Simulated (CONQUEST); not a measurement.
# Cu2Se: 7 runs along one coordinate

System: Cu2Se (F-43m, 6 atoms in the cell).
Method: Kohn-Sham DFT of a periodic cell, PBE, PseudoDojo NC PBE, no spin polarisation (CONQUEST 1.3).

The 7 runs differ only in the geometry, by an even scaling of the cell at fixed fractional positions. The structure derives from an entry of the Crystallography Open Database.

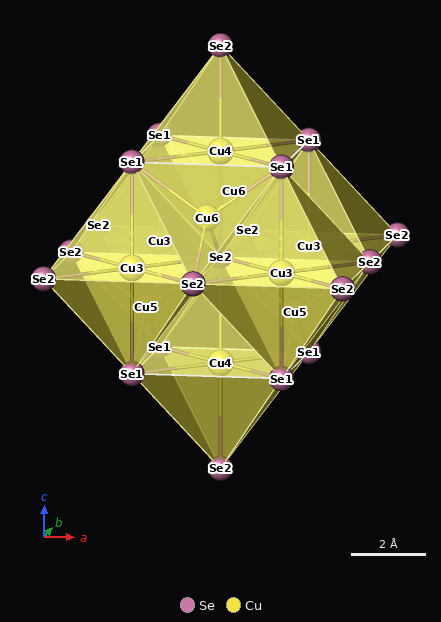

Figure 1. The structure of run 4 (polyhedral view of the cell of the calculation, seen slightly off an axis; polyhedra are completed across the faces of the cell; atoms are numbered from 1 in the order of the input).

**Input of run 4**
```
IO.Title Cu2Se
IO.Coordinates coords.dat
IO.FractionalAtomicCoords T
IO.Iprint 2
IO.Iprint_init 1
General.NumberOfSpecies 2
General.PseudopotentialType hamann
AtomMove.TypeOfRun static
AtomMove.FullStress T
Grid.PointsAlongX 48
Grid.PointsAlongY 48
Grid.PointsAlongZ 64
DM.SolutionMethod diagon
Diag.MPMesh T
Diag.GammaCentred T
Diag.MPMeshX 7
Diag.MPMeshY 7
Diag.MPMeshZ 5
Diag.kT 0.00183747
minE.SCTolerance 1e-6
SC.MaxIters 100
IO.AtomChargeOutput T
%block ChemicalSpeciesLabel
1 78.960 Se
2 63.550 Cu
%endblock
```

Command:
```bash
OMP_NUM_THREADS=1 Conquest
```

Lattice vectors (Å) and fractional positions of run 4:
```
   4.129504    0.000000    0.000000
   0.000000    4.129504    0.000000
   0.000000    0.000000    5.840000
Se  0.000000  0.000000  0.000000
Se  0.500000  0.500000  0.500000
Cu  0.000000  0.000000  0.500000
Cu  0.500000  0.500000  0.000000
Cu  0.000000  0.500000  0.250000
Cu  0.500000  0.000000  0.750000
```

Run 2 has the same physical settings and fractional positions; its lattice vectors (Å) are:
```
   4.073693    0.000000    0.000000
   0.000000    4.073693    0.000000
   0.000000    0.000000    5.761071
```

**Results, with one run withheld**

| run | volume per atom (Å³) | free energy per atom, from the lowest run given (meV) | pressure (GPa) |
| --- | --- | --- | --- |
| 1 | 15.602 | 17.88 | 5.89 |
| 2 | 15.934 | ? | ? |
| 3 | 16.266 | 1.51 | 2.04 |
| 4 | 16.598 | 0.00 | −0.13 |
| 5 | 16.930 | 1.77 | −1.58 |
| 6 | 17.262 | 6.27 | −2.78 |
| 7 | 17.594 | 13.61 | −4.26 |

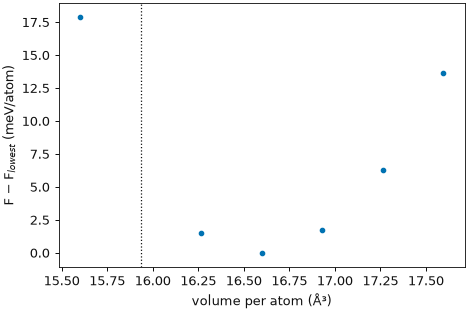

Figure 2. Free energy per atom of the runs given; the dotted line marks run 2.

What should run 2 give?

A cubic polynomial in V^(−2/3) (the Birch–Murnaghan form), fitted to the 6 runs given, misses them by at most 0.13 meV per atom. With x = V^(−2/3) − 0.15314 Å⁻², it reads F = 0.078475 − 517.26 x + 4.0394e+05 x² + 4.427e+06 x³ (meV per atom). At run 2 it gives 7.34 meV per atom, and the run itself gives 7.76. The slope of the fit gives a pressure −dF/dV of 3.87 GPa there, and the run prints 3.92 GPa. The two needn't agree exactly: the fit is approximate, and the printed stress carries an error of its own. The fit has its minimum at 16.584 Å³ per atom, where V d²F/dV² gives 83.7 GPa: the bulk modulus at this level, since symmetry fixes the shape and the positions.

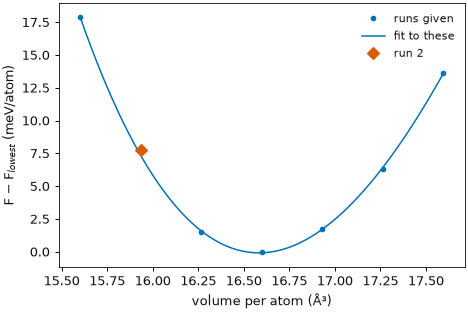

Figure 3. The fit and the withheld run.

**Some lines of the output (run 2)**
```
[...]
          DFT Total Energy                 :     -1000.831588508966433 Ha
          Free Energy (E-TS)               :     -1000.833915910051587 Ha
          DFT Total Energy                 :     -1000.833092833106434 Ha
          Free Energy (E-TS)               :     -1000.833869891981863 Ha
          DFT Total Energy                 :     -1000.833115639195967 Ha
          Free Energy (E-TS)               :     -1000.833741172551299 Ha
          DFT Total Energy                 :     -1000.833522124123419 Ha
          Free Energy (E-TS)               :     -1000.833738467219405 Ha
          DFT Total Energy                 :     -1000.833528649453910 Ha
          Free Energy (E-TS)               :     -1000.833738329235871 Ha
          DFT Total Energy                 :     -1000.833528964261291 Ha
      | Free Energy as E-TS      =     -1000.833738329235871 Ha
      |* DFT total energy        =     -1000.833528964261291 Ha
    force: Average pressure:      3.92214584 GPa
```

Notes: With a small basis of atomic orbitals these values can differ much from converged plane-wave results.

Cost: 7 timed runs behind this (PBE equation of state) took 2.7 to 3.4 min of wall time each (median 2.9 min), on one thread of Intel Xeon Platinum 8488C (Sapphire Rapids). The hosts were shared with other jobs, which can slow a run.
